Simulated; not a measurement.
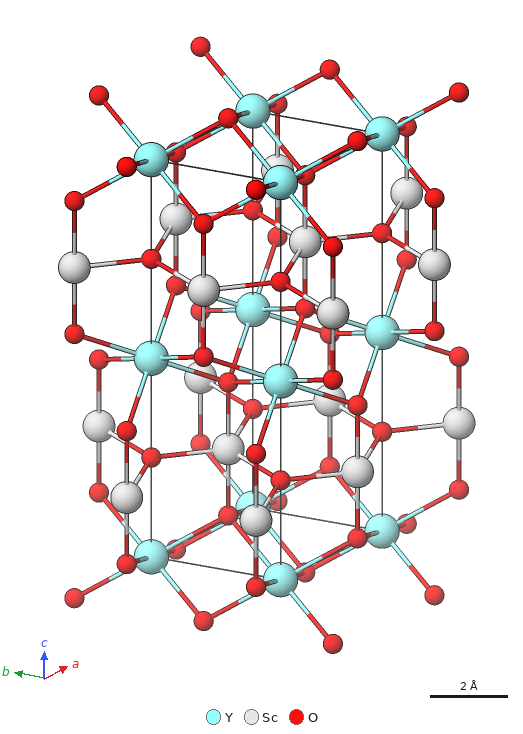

The image is a ball-and-stick drawing of a crystal, viewed from a general direction. Lines trace the edges of the conventional unit cell. Periodic images bonded to atoms of the box are shown as well.

Give a description of the structure.

The compound is YScO3. Its lattice is primitive hexagonal, its space group P6_3/mmc (No. 194). Cell content: 2 Y, 2 Sc, 6 O, that is 2 formula units. From the bonds in the picture, the coordination numbers come out as Y 6, Sc 5 and O 3 to 4 (mean 3.7).

The cell started as a structure listed in the Materials Project. Earlier steps of the study may have refined or changed the cell and positions. It was run through an electronic-structure code as a DFT input.

At this level of theory the cell isn't at rest (stretched, at -5 GPa), so its distances can differ from those at equilibrium, the more so the softer the solid.

Run time: the PBEsol single point behind this (10 atoms in its input) took 3.6 min (wall time) on one thread of AMD EPYC 7571, with a peak memory of 0.84 GiB. The host was shared, and the program was a development build.
